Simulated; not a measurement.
Consider SiO2.

```
Si O
1.0
     7.95696    0.00000    0.00000
    -3.97848    6.89093    0.00000
     0.00000    0.00000    7.84852
Si O
9 18
Direct
  0.54719 0.66372 0.16657
  0.21386 0.99705 0.49990
  0.88052 0.33039 0.83324
  0.33628 0.88347 0.16657
  0.00295 0.21680 0.49990
  0.66961 0.55014 0.83324
  0.11653 0.45281 0.16657
  0.78320 0.78614 0.49990
  0.44986 0.11948 0.83324
  0.14418 0.66922 0.16179
  0.81085 0.00255 0.49513
  0.47752 0.33588 0.82846
  0.33078 0.47497 0.16179
  0.99745 0.80830 0.49513
  0.66412 0.14163 0.82846
  0.52503 0.85582 0.16179
  0.19170 0.18915 0.49513
  0.85837 0.52248 0.82846
  0.99075 0.32934 0.00504
  0.65742 0.66267 0.33837
  0.32409 0.99601 0.67171
  0.67066 0.66142 0.00504
  0.33733 0.99475 0.33837
  0.00399 0.32808 0.67171
  0.33858 0.00925 0.00504
  0.00525 0.34258 0.33837
  0.67192 0.67591 0.67171
```

Space group R3; a cell that goes back to a database of computed crystals (as listed there, or changed since), not necessarily the ambient phase.

The calculation used an electronic-structure code, DFT r2SCAN, scalar-relativistic, plane waves, PAW.

Q: What can the converged valence pseudo-density and electron localisation function tell about the bonding?

A: Si–O (1.62 Å): the density is about 1.2 e/Å³ at the midpoint; the ELF peaks at about 0.85 between the atoms (a polar covalent bond).

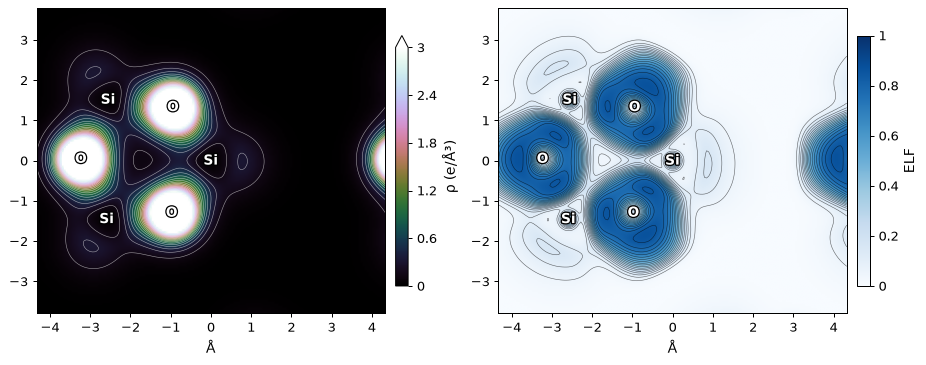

Computed valence pseudo-density and electron localisation function on the (001) plane of the conventional cell, in this order. 

In a PAW calculation such maps are meaningful between the atoms, not at the nuclei.

Time and hardware: the r2SCAN single point behind this (9 atoms in its input) took 11 s of wall time on 2 threads of AMD EPYC 9R45 (Zen 5), with a peak memory of 0.69 GiB. Launch command: `dft run input.yaml --threads 2 --pin off --max-ram 5120MiB --backend cpu --events-out ev --progress --plain --runs-dir out`. The host was shared, so the time is rough. The program was a development build.
